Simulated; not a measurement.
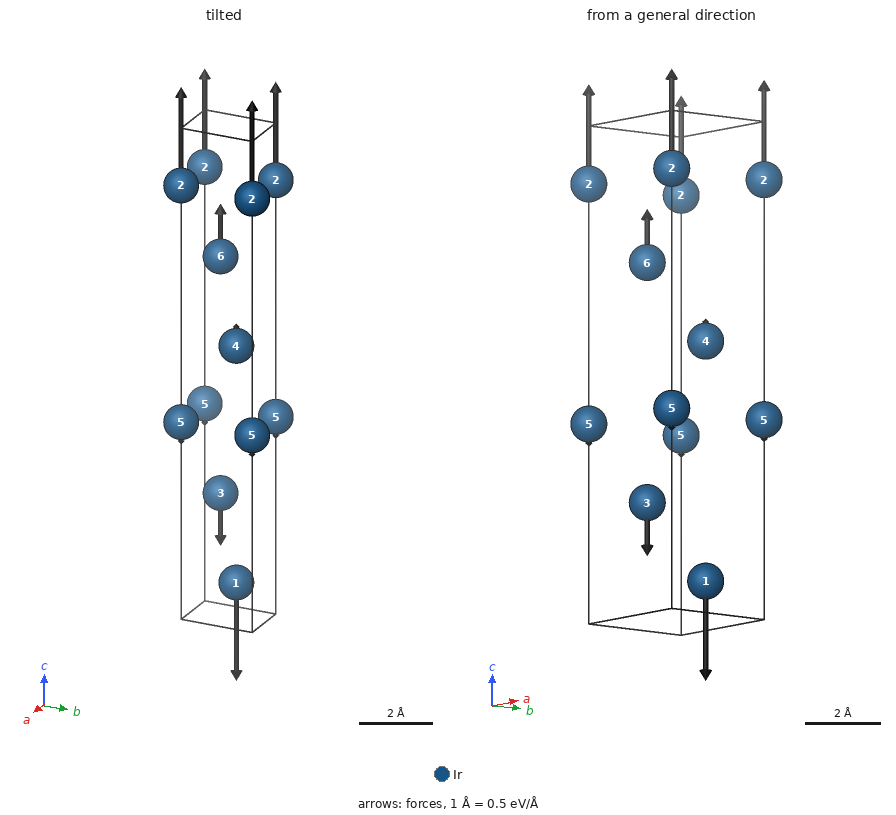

The figure gives a spheres-only picture of the atoms, viewed slightly off an axis and from a general direction. Thin lines show the simulation cell, with boundary atoms drawn in all their periodic places. The arrows are the computed forces on the atoms.

System: Ir. Setup: unnamed code, DFT PBEsol, scalar-relativistic, plane waves, PAW; a kinetic-energy cutoff of 420 eV, k-grid 20×20×4, Gaussian smearing of 0.15 eV, no spin polarisation.

### Is the structure at rest?

No. The atoms still feel forces of up to about 1.2 eV/Å, far above a usual threshold of 0.01 to 0.03 eV/Å.

### Which atom carries the strongest force?

Ir1 and Ir2, about 1.2 eV/Å.

Starting structure: a structure as deposited in the Crystallography Open Database. The crystal was then opened or pressed together across a cut. The program was used for an electronic-structure calculation on it.

Time and hardware: the PBEsol single point behind this (6 atoms in its input) took 12 s of wall time on 2 threads of AMD EPYC 7R43 (Zen 3), with a peak memory of 0.85 GiB. The host was shared, and the program was a development build.
